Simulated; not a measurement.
The structure in question:

```
CELL_PARAMETERS angstrom
3.94022 0.00000 0.00000
0.00000 3.94022 0.01970
0.00000 0.01970 3.94022
ATOMIC_POSITIONS crystal
Pt 0.00000 0.00000 0.00000
Pt 0.50000 0.50000 0.00000
Pt 0.50000 0.00000 0.50000
Pt 0.00000 0.50000 0.50000
```

> Describe what this structure looks like.

The element is platinum. Strictly the space group is Immm (No. 71, within 0.01 Å). It is a distorted form of a face-centred cubic structure, space group Fm-3m (No. 225) within 0.25 Å: face-centred cubic (Cu type). The cell holds four atoms. The coordination shell of Pt holds twelve Pt in a cuboctahedral arrangement at 2.77 to 2.80 Å. The bonds build a three-dimensional framework.

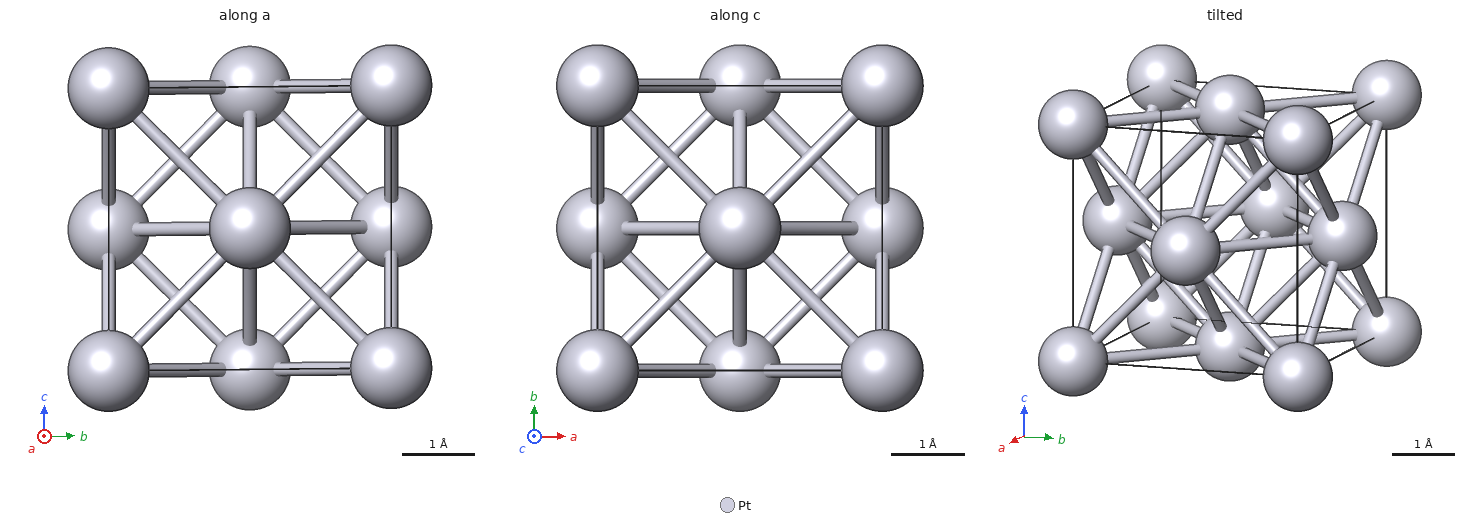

Structure drawing (ball-and-stick), viewed along the a axis, along the c axis and slightly off an axis. Atoms at the boundary of the drawn cell (a repeat of the simulation cell) (the box) are drawn once for each face, edge or corner they touch.

The model was built from a measured structure from the Crystallography Open Database. The cell was then strained or its atoms displaced on purpose. The program was used for an electronic-structure calculation on it.

The r2SCAN single point behind this needed 50 s of wall time on one thread of Arm Neoverse V2, with a peak memory of 0.86 GiB. Command: `dft run input.yaml --threads 1 --pin off --max-ram 2560MiB --backend cpu --events-out ev --progress --plain --runs-dir out`. The host was shared, so the time is rough. The program was a development build.
